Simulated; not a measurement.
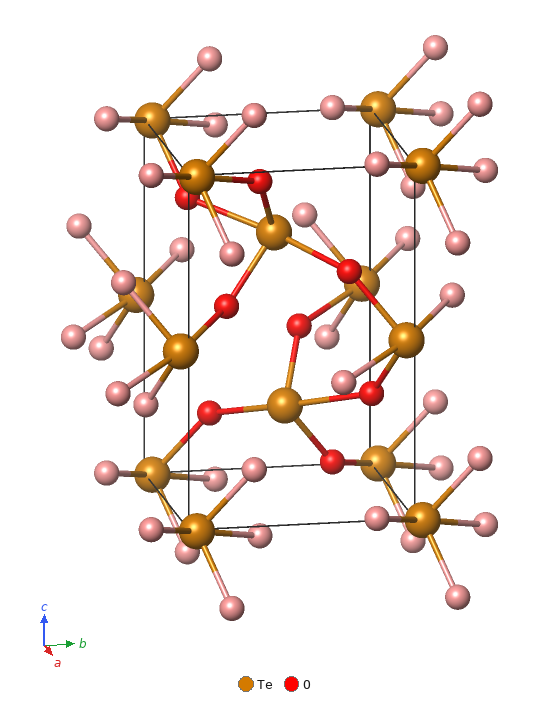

This ball-and-stick model is shown slightly off an axis. The parallelepiped is the conventional unit cell. The first bonded neighbours in the surrounding cells are also shown, in fainter colours.

TeO2, space group P4_12_12 (No. 92), a = 4.844 Å, b = 4.844 Å, c = 7.704 Å, α = 90.00°, β = 90.00°, γ = 90.00°. The model was built from a structure listed in the Materials Project. Earlier steps of the study, as a rule a relaxation of our own, may have changed the cell and positions, so they can lie some per cent off the listed ones. The program was used for an electronic-structure calculation on it.

This one geometry was computed with an electronic-structure code (DFT, plane waves, PAW) at five levels of theory: PBE with spin-orbit coupling, r2SCAN, PBE0, PBE and HSE06. It was relaxed beforehand with r2SCAN.

Q: Which level gives the highest pressure at this volume, and what does that say about its equilibrium volume?

A: Highest: PBE with spin-orbit coupling (5.6 GPa) and PBE (5.5 GPa), which points to the largest equilibrium volume. Lowest, with the smallest volume: PBE0 (-1.6 GPa) and HSE06 (-1.5 GPa). Levels within 0.5 GPa of each other can't be told apart.

Q: How does the band gap change with the level of theory?

A: PBE with spin-orbit coupling: a gap of 2.96 eV, indirect; PBE: a gap of 3.04 eV, indirect; r2SCAN: a gap of 3.43 eV, indirect; HSE06: a gap of 4.16 eV, indirect; PBE0: a gap of 4.88 eV, indirect.

Q: Collect the results in a table.

A:
| level | cutoff (eV) | k-mesh of the run's cell | gap (eV) | pressure (GPa) |
| --- | --- | --- | --- | --- |
| PBE with spin-orbit coupling | 420 | 6×6×4 | 2.96 | 5.6 |
| r2SCAN | 500 | 6×6×4 | 3.43 | 0.0 |
| PBE0 | 420 | 4×4×2 | 4.88 | -1.6 |
| PBE | 420 | 6×6×4 | 3.04 | 5.5 |
| HSE06 | 420 | 4×4×2 | 4.16 | -1.5 |

Gaps are taken on the k-mesh or band path of each run.

Cost: 5 timed runs behind this (inputs of 12 atoms) took 5.5 to 72 s of wall time each (median 5.8 s), on one NVIDIA H100 GPU, with 2 threads of AMD EPYC 7R13 (Zen 3). Of these: r2SCAN single point, 5.5 s; PBE band structure, 5.5 s; HSE06 single point, 51 s; PBE0 single point, 72 s. This isn't a like-for-like benchmark. The hosts were shared, and the program was a development build.
